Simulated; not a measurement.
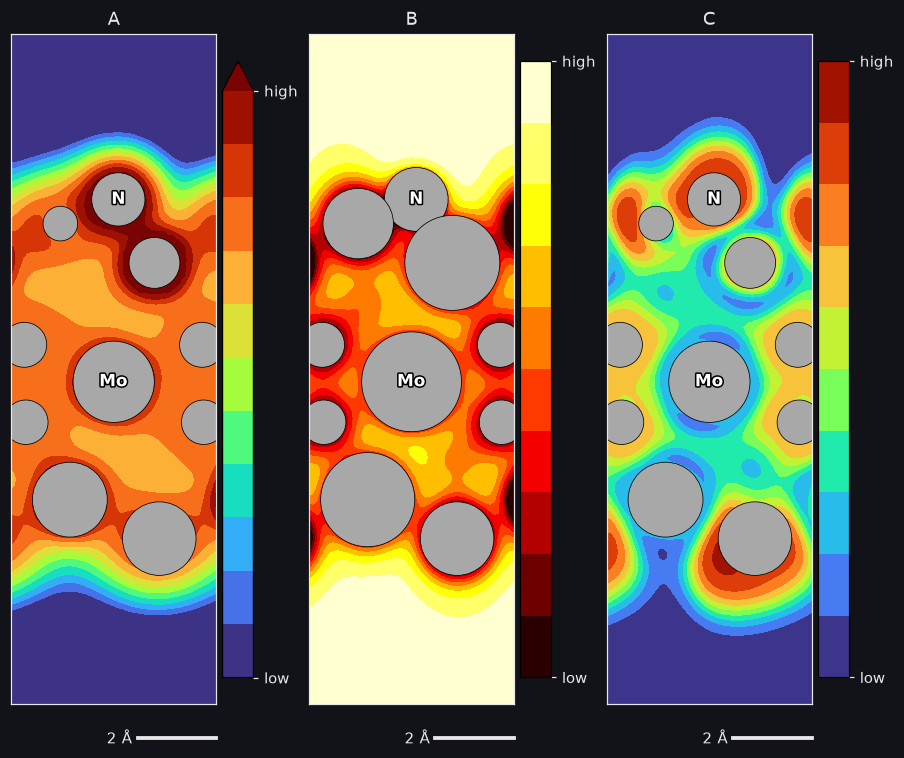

Si₆Mo₃N (slab): 3 fields on the (11̄0) plane of the calculation cell, a cut from vacuum to vacuum, with unlabelled colour scales. Grey discs cover the atomic cores.

Relaxed with some atoms or directions held in place (force components of up to 1.0 eV/Å remain); computed without spin polarisation.

All numbers below come from an electronic-structure code, DFT PBEsol, scalar-relativistic, plane waves, PAW.

Question: Which field does each panel show? The fields are: electron localisation function, electrostatic potential energy of an electron and valence pseudo-density.

Answer: Panel A: valence pseudo-density. Panel B: electrostatic potential energy of an electron (low next to the atoms, rising into the space between them). Panel C: electron localisation function.

Run time: the PBEsol relaxation behind this (10 atoms in its input) took 11 min on 2 threads of Arm Neoverse V1, with a peak memory of 0.84 GiB. The host was shared, so the time is rough. The program was a development build.
